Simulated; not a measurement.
## Run report: C (charge +0.5), single-point calculation

C (Fd-3m, 2 atoms in the cell, total charge +0.5), computed with DFT, PBEsol, plane waves, PAW, no spin polarisation.

The structure derives from an entry of the Crystallography Open Database. Some settings of this run were made unusual or wrong on purpose. Figures and captions count atoms from 1; the log counts them from 0 in places.

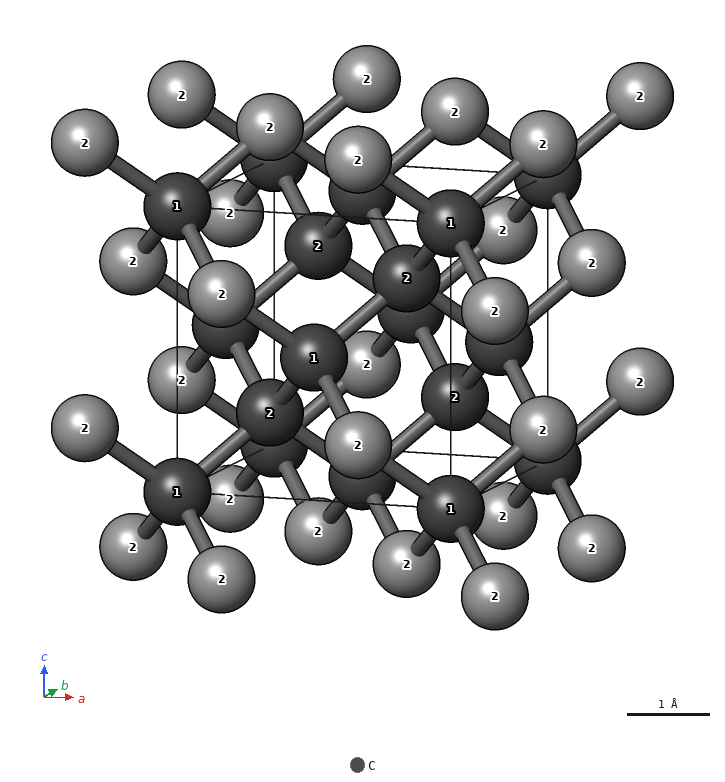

Fig. 1: The input geometry (ball-and-stick view of the cell 4 times as large as that of the calculation, set on its symmetry axes, seen slightly off an axis; neighbours outside the cell are drawn fainter; atoms are numbered from 1 in the order of the input). An atom can appear more than once, as a periodic image. Near neighbours in the periodic cell (some may lie outside the picture): C has 4 C at 1.54 Å.

Input file
```yaml
crystal:
  lattice:
    - [0.0, 1.7769046136, 1.7769046136]
    - [1.7769046136, 0.0, 1.7769046136]
    - [1.7769046136, 1.7769046136, 0.0]
  atoms:
    - { symbol: C, position: [0.0, 0.0, 0.0] }
    - { symbol: C, position: [0.25, 0.25, 0.25] }
basis:
  ecutwfc: 420
kpoints:
  mp_grid: { grid: [12, 12, 12] }
hamiltonian:
  xc: pbesol
scf:
  occupations: { method: gaussian, width: 0.02 }
  max_iter: 75
output:
  forces: true
  eigenvalues: true
  stress: true
total_charge: 0.5
```

Launch command:
```bash
dft run input.yaml --threads 4 --pin off --max-ram 11264MiB --backend cpu --events-out ev --progress --plain --runs-dir out
```

What the program printed
```
Engine: dft, x86_64-unknown-linux-gnu
Pseudopotentials: kind: paw
Pseudopotential: C, paw, valence charge 4, recommended cutoff 420 eV (normal), C.paw
Functional definition: PBEsol
  exchange = pbesol_x
  correlation = pbesol_c
Crystal: 2 atoms, lattice volume = 11.221 Å³
Basis set: ecut = 420 eV, 229 PW (Γ), exchange–correlation on 36×36×36 points (8 copies of the dense FFT grid, shifted against one another)
Bands: 8, of which v1, the nominal top of the filled ones, is band 4 counted from 1 (3 counted from 0)
Symmetry: 48 space group operations
Space group: Fd-3m (ITA 227), of the structure as read, at distance tolerance 2.2e-5 Å
k-points: 72 of 1728
Non-local potential: C, projectors of the file, l = 0: 2, l = 1: 2, l = 2: 1
PAW form: soft (Blöchl's): semilocal exchange-correlation on the pseudo side does not see the compensation charge
PAW frozen core: C, regenerated for the run's functional, and the local potential with it (the file was generated under x = pbe(κ = 0.804, μ = 0.2195149727645171), c = pbe(β = 0.06672455060314922))
PAW one-centre angular grid: C, 110 points (default); XC on 64 Gauss nodes
Initial density: superposition of atomic densities (neutral atoms scaled as one to the charged cell's electrons: chi_scale 0, normalization atom), corrected by the library's trained network
Initial wavefunctions: pseudopotential atomic-orbital guess
Functional: x = pbesol(κ = 0.804, μ = 0.12345679012345678), c = pbesol(β = 0.046)
SCF iter   1: F=—  HF=-499.185252 eV  |F-HF|=—  |Δ(HF+E_count)|=         —  Δρ=5.28e-3  dr2=1.18e-3  ethr=1.77e-3  ⟨swp⟩=5.4  Hψ=3886  notcnv=0
preconditioner: auto → none  [insulator: Δε(μ)=0.130 eV  Ē_g=19.505 eV  σ=0.020 eV  W_gap=0.88  n_scr=0 (ndim 8)  ℏωp=30.4 eV  f_vac=0.000  D(μ)=0.40/eV (n_scr^D=0)  ε∞_Penn≈3.4]
SCF iter   2: F=—  HF=-499.196473 eV  |F-HF|=—  |Δ(HF+E_count)|=   1.12e-2  Δρ=2.46e-3  dr2=2.14e-4  ethr=1.57e-5  ⟨swp⟩=3.0  Hψ=1711  notcnv=0  defer=16
SCF iter   3: F=—  HF=-499.200589 eV  |F-HF|=—  |Δ(HF+E_count)|=   4.12e-3  Δρ=1.62e-4  dr2=1.11e-6  ethr=2.86e-6  ⟨swp⟩=2.0  Hψ=1120  notcnv=0  defer=16
SCF iter   4: F=—  HF=-499.200590 eV  |F-HF|=—  |Δ(HF+E_count)|=   1.51e-6  Δρ=2.56e-5  dr2=1.57e-8  ethr=1.47e-8  ⟨swp⟩=2.6  Hψ=808  notcnv=0  defer=16
iter 5 did not close the SCF: its close was put off for the readings that it lacked (scf_convergence_deferred on its scf_iter line)
SCF iter   5: F=-499.200590 eV  HF=-499.200590 eV  |F-HF|=2.50e-10  |Δ(HF+E_count)|=   2.90e-8  Δρ=2.78e-6  dr2=4.82e-10  ethr=2.10e-10  ⟨swp⟩=2.0  Hψ=756  notcnv=0  defer=16
SCF iter   6: F=-499.200590 eV  HF=-499.200590 eV  |F-HF|=2.84e-13  |Δ(HF+E_count)|=  1.99e-10  Δρ=6.49e-8  dr2=1.09e-13  ethr=6.43e-12  ⟨swp⟩=1.8  Hψ=1858  notcnv=0
SCF 1 converged in 6 iterations: F = -499.200590 eV  dr2 = 1.09e-13
  greatest PAW one-centre occupation: 0.643 electrons in one spin orbital (limit 2), on the C atom at site 1 (counted from 0), in its partial waves of l = 0
SCF converged after 6 iterations
Free energy (F): -499.200590 eV
Harris-Foulkes:  -499.200590 eV  (|F-HF|=2.84e-13)
Internal energy: -499.200509 eV  (E = F + TS)
E sigma→0 (E₀):  -499.200550 eV
Entropy (-TS):   -0.000081 eV (-0.040 meV/atom)
Fermi energy:    10.796523 eV
--- Per-component energies (eV) ---
  E_band       = 28.795746
  E_kinetic    = 168.414167
  E_local      = -113.631009  (includes V_loc(G=0)·N_el)
  E_nonlocal   = 51.667522
  E_hartree    = 23.125561
  E_xc         = -90.006609
  E_vxc        = -111.680142  (∫ρ·V_xc dr)
  E_paw        = -189.584913  (= ΣΔE_a)
  E_vpaw       = -12.225931  (= ΣTr[D̂ρ^β])
  E_aug_tail   = 0.000015  (compensation charges beyond the density's cutoff)
  E_ewald      = -349.227444
  E_core_change = 0.042201  (= ΣΔE_core)
  E_smearing   = -0.000081  (= −TS)
  E_closure    = -0.000000  (closes the sum)
  E_deformation_potential = 10.901023  (in the stress; not in F)
  Σ components = -499.200590   (vs F -499.200590, Δ=0.00e0)
--- Forces (eV/Å), atoms counted from 1 ---
  atom   1  C      0.00000000     0.00000000     0.00000000
  atom   2  C      0.00000000     0.00000000    -0.00000000
  max |Σ_I F_I| component: 2.78e-17 eV/Å
--- Stress (GPa, compression-positive) ---
       35.461806      -0.000000       0.000000
        0.000000      35.461806       0.000000
        0.000000      -0.000000      35.461806
  P = ⅓ Tr σ = 35.4618 GPa (354.618 kbar)
--- Band table (eV; the first three rows and the last of 72) ---
  k-point 0: bands = ["-8.1294", "13.2147", "13.2147", "13.2147", "18.9754", "18.9754", "18.9754", "26.8540"]
  k-point 1: bands = ["-7.9372", "12.0182", "12.8987", "12.8987", "19.3916", "19.3916", "19.6822", "27.0059"]
  k-point 2: bands = ["-7.3631", "9.5258", "12.2066", "12.2066", "20.3043", "20.3043", "20.7923", "27.4472"]
  k-point 71: bands = ["1.3461", "1.3461", "4.9976", "4.9976", "24.1059", "24.1059", "25.7386", "25.7386"]
```

Outcome

- outcome: converged
- space group (tolerance 0.01 Å): Fd-3m (227)
- electrons treated: 7.500
- free energy: −499.2006 eV
- Fermi energy: 10.797 eV
- gap on the k-point mesh: 4.46 eV by band count, under the smearing
- pressure: 35.46 GPa
- largest force (length of the vector): under 0.001 eV/Å
- hardware: 4 threads of Intel Xeon @ 2.50GHz (Skylake/Cascade Lake), 192 GiB of memory available, shared host
- peak memory: 0.31 GiB

Diagnosis

The input was spoiled on purpose: a charge that the system can't hold (`total_charge`). So large a charge makes the cell unphysical, and its energy depends on the uniform background. The run converged all the same; its numbers are those of the faulty input and shouldn't be used. The cell is charged and computed with a neutralising background, so its energy and pressure depend on the cell and aren't those of a real crystal.
